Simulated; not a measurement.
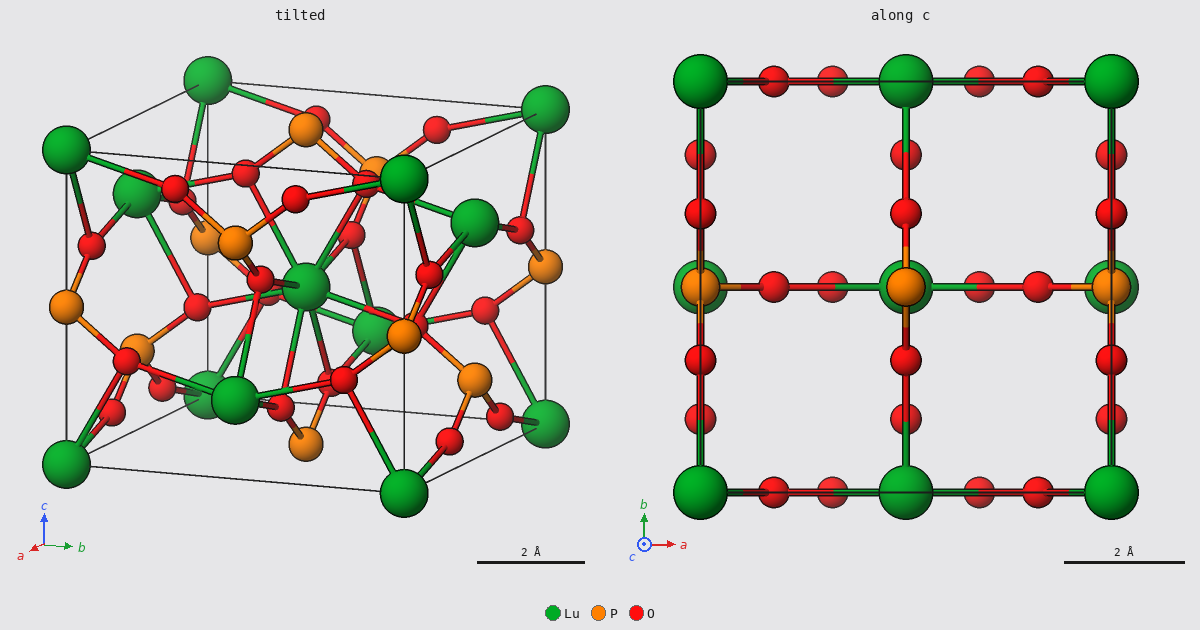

Ball-and-stick representation of a periodic structure, projected slightly off an axis and along the c axis. The outline marks the conventional unit cell. Cell: a = 6.86 Å, b = 6.86 Å, c = 6.02 Å, α = 90.00°, β = 90.00°, γ = 90.00°.

The structure is a measured structure from the Crystallography Open Database, scaled to 102.2 % of the listed volume; no relaxation was done. It was the input of a calculation with the program.

What structure is drawn here?

Answer. The solid is LuPO₄. It is body-centred tetragonal, space group I4_1/amd (No. 141). There are 24 atoms in the cell: 4 Lu, 4 P, 16 O. Each Lu atom is coordinated by eight O at about 2.3 to 2.4 Å. About every P there are four O in a tetrahedral arrangement at about 1.5 Å. Each O atom is coordinated by two Lu and one P (about 2.3 to 2.4 Å to Lu, 1.5 Å to P). The bonds build a three-dimensional framework.

Method used: DFT, PAW plane waves, PBE. It ran with cutoff 420 eV, k-points about 0.23 Å⁻¹ apart, Fermi-Dirac smearing of 0.082 eV, no spin polarisation.

Does it come out as a metal, or with a gap?

Answer. An insulator at this level, with a gap of 5.90 eV on the k-mesh.

List the Bader charges.

Answer. Lu +2.27 e; P +3.78 e; O -1.51 e.

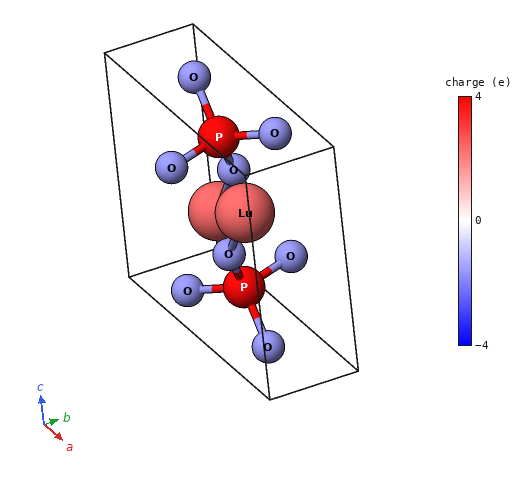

The atoms coloured by those charges. The run's cell of 12 atoms is drawn, so axes and origin can differ from the first picture.

Does this geometry sit at a stationary point of the energy?

Answer. No. The largest force is 0.81 eV/Å, on O. The pressure is 1.4 GPa, so the cell would expand. The stress isn't hydrostatic: its largest component is 2.3 GPa in size.

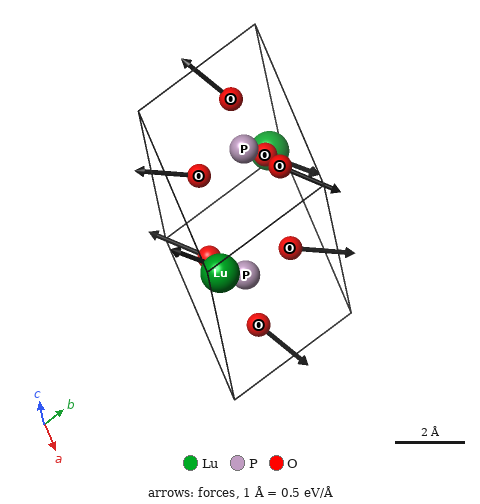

The forces as arrows. The run's cell of 12 atoms is drawn, so axes and origin can differ from the first picture.

The run behind this (12 atoms in its input) took 1.7 min (wall time) on one thread (processor not recorded). The program was a development build.
